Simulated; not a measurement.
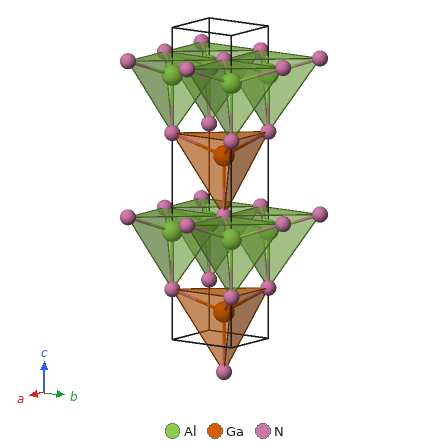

System: AlGaN₂, space group P3m1 (No. 156). The picture shows the cell.

Starting cell:
```
CELL_PARAMETERS angstrom
-3.14528 0.00000 0.00000
-1.57264 -2.72389 0.00000
0.00000 0.00000 10.19379
ATOMIC_POSITIONS crystal
Al 0.00000 0.00000 0.34738
Al 0.00000 0.00000 0.84738
Ga 0.66667 0.66667 0.09634
Ga 0.66667 0.66667 0.59634
N 0.66667 0.66667 0.90365
N 0.66667 0.66667 0.40365
N 0.00000 0.00000 0.16183
N 0.00000 0.00000 0.66183
```

Computed with an electronic-structure code: rigid slide of a crystal across a plane by tilting cell vector c, one fault a cell, unrelaxed, by plane-wave density functional theory with PAW datasets, free energies less that of the undisturbed cell; scalar-relativistic. Level: LDA, no spin polarisation.

wave cutoff 420 eV; k mesh 8×8×3; occupations Gaussian; smearing width 0.05 eV; k shift (0, 0, 0) (mesh steps); start as given; height of the cut 0 (fraction of cell vector c); slip vector (1, 1) (multiples of cell vectors a and b).

What does the calculation give for the fault energy against slip? The slip takes the values 0.0000, 0.0833, 0.1667, 0.2500, 0.3333, 0.4167, 0.5000, 0.5833, 0.6667, 0.7500, 0.8333, 0.9167.

The highest fault energy among the points, a lower bound to the barrier to rigid slip along this vector, is 3320 mJ/m² at slip 0.667; a local minimum of 2530 mJ/m² at slip 0.5 lies on this line, which needn't make it a metastable fault. The spacing at cut is 1.96 Å.

```
slip (fraction of the slip vector)  fault energy (mJ/m²)
                            0.0000                   0.0
                            0.0833                 368.5
                            0.1667                1351.5
                            0.2500                2370.0
                            0.3333                2738.0
                            0.4167                2565.6
                            0.5000                2527.8
                            0.5833                2945.8
                            0.6667                3315.1
                            0.7500                2749.3
                            0.8333                1463.7
                            0.9167                 380.1
```

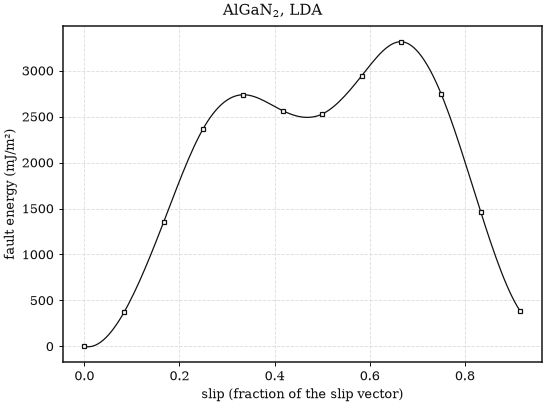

Note: odd k mesh can miss points on the zone edge; reference crystal is not relaxed.

Cost: 12 of the runs behind this (LDA single point; inputs of 8 atoms) took 3.1 to 12 s of wall time each (median 7.6 s), on 2 threads of AMD EPYC 7R43 (Zen 3). Launch command: `dft run input.yaml --threads 2 --pin off --max-ram 5120MiB --backend cpu --events-out ev --progress --plain --runs-dir out`. The hosts were shared, and the program was a development build.
